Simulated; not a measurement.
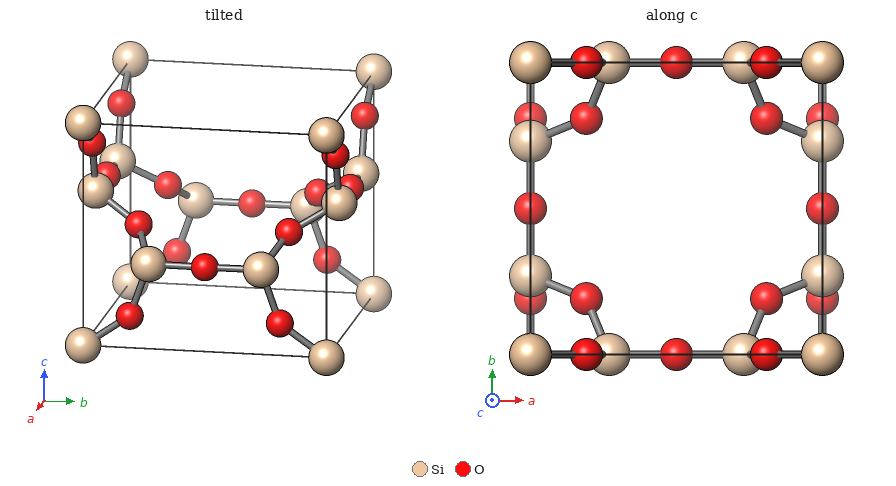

Structure drawing (ball-and-stick), viewed slightly off an axis and along the c axis. The frame is the conventional unit cell; atoms at its boundary are shown with their periodic copies.

SiO2, space group P-4m2 (No. 115), a = 6.911 Å, b = 6.911 Å, c = 6.420 Å, α = 90.00°, β = 90.00°, γ = 90.00°. The cell started as a structure listed in the Materials Project. Earlier steps of the study may have refined or changed the cell and positions. It was the input of a calculation with the program.

This one geometry was computed with an electronic-structure code (DFT, plane waves, PAW) at four levels of theory: HSE06, PBE, r2SCAN and PBE0. It was relaxed beforehand with r2SCAN.

Which level gives the highest pressure at this volume, and what does that say about its equilibrium volume?

Highest: PBE (3.0 GPa), which points to the largest equilibrium volume. Lowest, with the smallest volume: HSE06 (-0.2 GPa), r2SCAN (0.0 GPa) and PBE0 (-0.2 GPa). Levels within 0.5 GPa of each other can't be told apart.

How does the band gap change with the level of theory?

PBE: a gap of 5.62 eV, indirect; r2SCAN: a gap of 6.42 eV, indirect; HSE06: a gap of 7.33 eV, indirect; PBE0: a gap of 8.09 eV, indirect.

Collect the results in a table.

| level | cutoff (eV) | k-mesh of the run's cell | gap (eV) | pressure (GPa) |
| --- | --- | --- | --- | --- |
| HSE06 | 420 | 2×2×2 | 7.33 | -0.2 |
| PBE | 420 | 4×4×4 | 5.62 | 3.0 |
| r2SCAN | 500 | 4×4×4 | 6.42 | 0.0 |
| PBE0 | 420 | 2×2×2 | 8.09 | -0.2 |

Gaps are taken on the k-mesh, the band path or extra points of each run.

Wall-clock times with 15 atoms in the input: PBE band structure, 8.1 s; r2SCAN single point, 13 s; PBE0 single point, 36 s; HSE06 single point, 42 s. They ran on one NVIDIA H100 GPU, with 2 threads of AMD EPYC 7R13 (Zen 3). This isn't a like-for-like benchmark. The hosts were shared, so the times are rough. The program was a development build.
